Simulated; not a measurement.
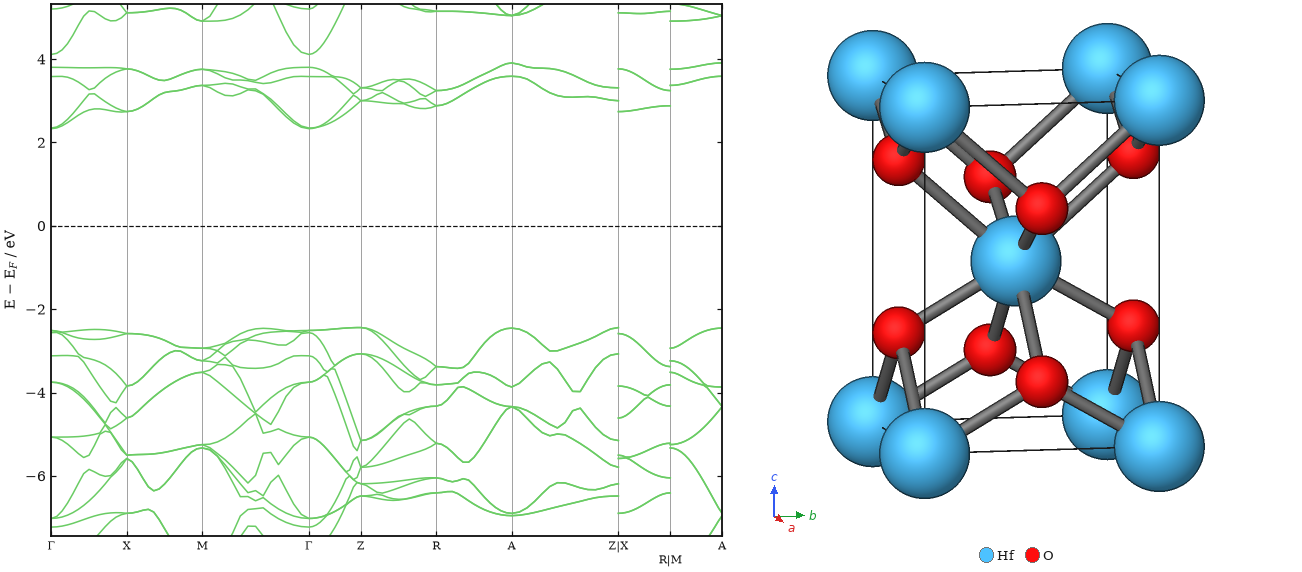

Band structure, beside the structure. Energies are counted from the Fermi level.

This input was run:

```yaml
crystal:
  lattice:
    - [3.55801933, 0.0, 0.0]
    - [0.0, 3.55801933, 0.0]
    - [0.0, 0.0, 5.17186121]
  atoms:
    - { symbol: Hf, position: [0.0, 0.0, 0.0] }
    - { symbol: Hf, position: [0.5, 0.5, 0.5] }
    - { symbol: O, position: [0.0, 0.5, 0.19720788] }
    - { symbol: O, position: [0.5, 0.0, 0.30279212] }
    - { symbol: O, position: [0.5, 0.0, 0.80279212] }
    - { symbol: O, position: [0.0, 0.5, 0.69720788] }
hamiltonian:
  xc: pbe
  pseudopotentials: { kind: paw }
kpoints:
  mp_grid: { grid: [6, 6, 5] }
  band_path:
    path:
      - [[0.0, 0.0, 0.0], [0.0, 0.5, 0.0], [0.5, 0.5, 0.0], [0.0, 0.0, 0.0], [0.0, 0.0, 0.5], [0.0, 0.5, 0.5], [0.5, 0.5, 0.5], [0.0, 0.0, 0.5]]
      - [[0.0, 0.5, 0.0], [0.0, 0.5, 0.5]]
      - [[0.5, 0.5, 0.0], [0.5, 0.5, 0.5]]
    npoints: 14
scf:
  occupations: { method: fermi_dirac, width: 0.05 }
  n_extra_bands: 15
output:
  forces: true
  stress: true
  eigenvalues: true
  fatbands: false
```

System: HfO$_{2}$, space group P4_2/nmc (No. 137), 6 atoms in the cell.

Level of theory: PBE, built-in PAW, no spin polarisation, no spin-orbit coupling, 6×6×5 k mesh, 420 eV cutoff, Fermi-Dirac smearing of 0.05 eV.

Question: What does the band structure say about the gap?

Answer: An insulator. The gap along this path is 4.77 eV and indirect, from the valence-band top at Z to the conduction-band bottom at Γ; the smallest direct gap is 4.84 eV, at Γ. At A the top valence band lies only 0.01 eV lower.

Question: How many bands meet at the valence-band top?

Answer: Two bands meet at the valence-band top at Z: it is doubly degenerate (spin aside).

Spin-orbit coupling is left out, which matters for Hf. LDA, GGA and most meta-GGA functionals understate gaps. The cell is at 10 GPa in this functional. Most measured crystals of this composition in the Crystallography Open Database have another space group (No. 14).

A run of the PBE band structure behind this (6 atoms in its input) took 4.7 s (wall time) on 2 threads of Intel Xeon Platinum 8581C (Emerald Rapids), with a peak memory of 0.52 GiB. Command: `dft run input.yaml --threads 2 --pin off --max-ram 5632MiB --backend cpu --events-out ev --progress --plain --runs-dir out`. The host was shared with other jobs. The program was a development build.
